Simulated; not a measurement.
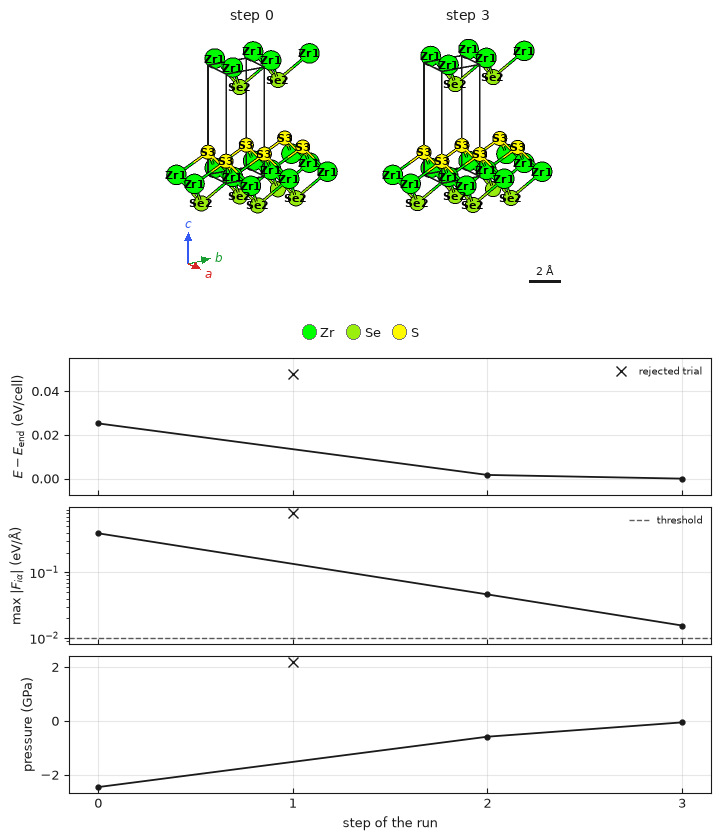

First and last geometry of a relaxation of a crystal of ZrSeS (set up in P3m1), with the history of the run. A ball-and-stick model of the cell of the calculation, repeated 1 × 2 × 1 with one cell outlined, seen slightly off an axis.

All numbers below come from an electronic-structure code, DFT PBE, scalar-relativistic, plane waves, PAW.

The input:
```yaml
crystal:
  lattice:
    - [3.7895159915, 0.0, 0.0]
    - [-1.8947579957, 3.2818171167, 0.0]
    - [0.0, 0.0, 7.2967790266]
  atoms:
    - { symbol: Zr, position: [0.6666666667, 0.3333333333, 0.0116549614] }
    - { symbol: Se, position: [0.3333333333, 0.6666666667, 0.7842188434] }
    - { symbol: S, position: [0.0, 0.0, 0.2041262152] }
basis:
  ecutwfc: 420
kpoints:
  mp_grid: { grid: [12, 12, 4] }
hamiltonian:
  xc: pbe
scf:
  occupations: { method: gaussian, width: 0.02 }
output:
  forces: true
  stress: true
  eigenvalues: true
relax:
  adjacent_minimum: "off"
  f_tol: 0.01
  max_steps: 30
  cell: { stress_tol: 0.1, fix: [volume] }
```

Launched with:
```bash
dft run input.yaml --threads 1 --pin off --max-ram 2560MiB --backend cpu --events-out ev --progress --plain --runs-dir out
```

Q: What do the curves and the structures tell?

A: The run was cut off at its time limit before it had confirmed the relaxation, so the last structure need not be the relaxed one. After 2 accepted moves (3 points after the start) the energy has fallen by 25.3 meV per cell of the calculation. The largest force component goes from 0.39 to 0.016 eV/Å. The pressure goes from −2.45 to −0.05 GPa. The line search rejected the trial step at point 1 of the run, counted from 0. The largest move relative to the cell is that of Se2, 0.059 Å along +c. Largest moves by element: Se 0.059 Å, S 0.056 Å, Zr 0.003 Å. The drawn cell changes at constant volume: a = b 3.790 → 3.745 Å (−1.2 %), c 7.297 → 7.471 Å (+2.4 %). Some distances before and after: Zr1–Se2 2.746 → 2.712 Å, Zr1–S3 2.600 → 2.568 Å. The space group stays P3m1 (No. 156). Cost: 86 s on 1 thread of Intel(R) Xeon(R) Platinum 8259CL CPU @ 2.50GHz (Skylake/Cascade Lake), with other jobs on the host, peak memory 0.49 GiB.

Limits of the set-up: layers or molecules are held without a dispersion correction, so any spacing between them is unreliable.
